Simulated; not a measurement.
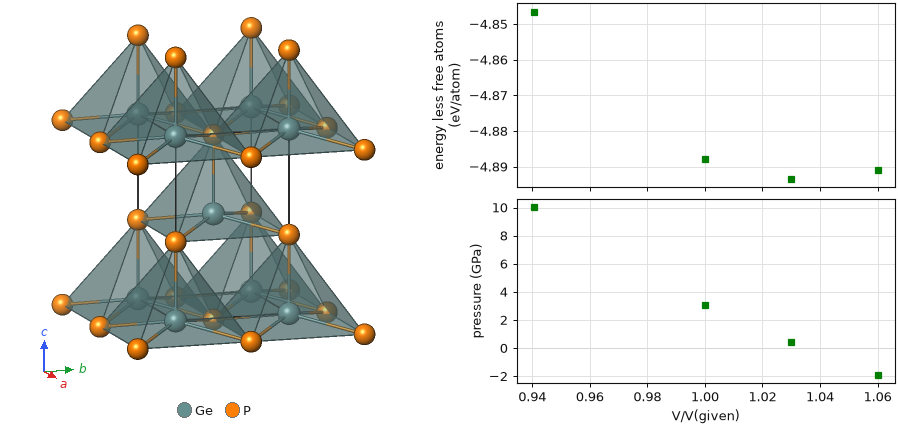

Plotted: energy less free atoms and pressure against V/V(given) for GeP, space group I4mm (No. 107). The conventional cell is drawn beside the plot.

Cell as given: a = 3.751 Å, b = 3.751 Å, c = 3.751 Å, α = 123.61°, β = 123.61°, γ = 83.85°; 2 atoms.

Computed with an electronic-structure code: periodic Kohn-Sham DFT of a crystal at fixed atoms, scaled to the stated factor times the given cell; pressure positive in compression, energy less spherical unpolarised free atoms. Level: PBE.

method all-electron LAPW; relativity scalar; k mesh 13×13×13; occupations Fermi–Dirac; smearing width 0.05 eV; basis error target 0.25 (meV/atom); nucleus Gaussian.

V(given) is 17.52 Å³/atom.

The point at V/V(given) 0.970 is left out of the plot. What does the calculation give there?

```csv
V/V(given),energy less free atoms (eV/atom),pressure (GPa)
0.970,-4.8726,6.3
```

Note: the atomic fractions, and in a volume scan the shape, are frozen while scaling, which makes layered, chain and framework solids too stiff.

Timing: 5 timed runs behind this (inputs of 2 atoms) took 67 to 73 s of wall time each (median 68 s), on one thread (processor not recorded). The program was a development build.
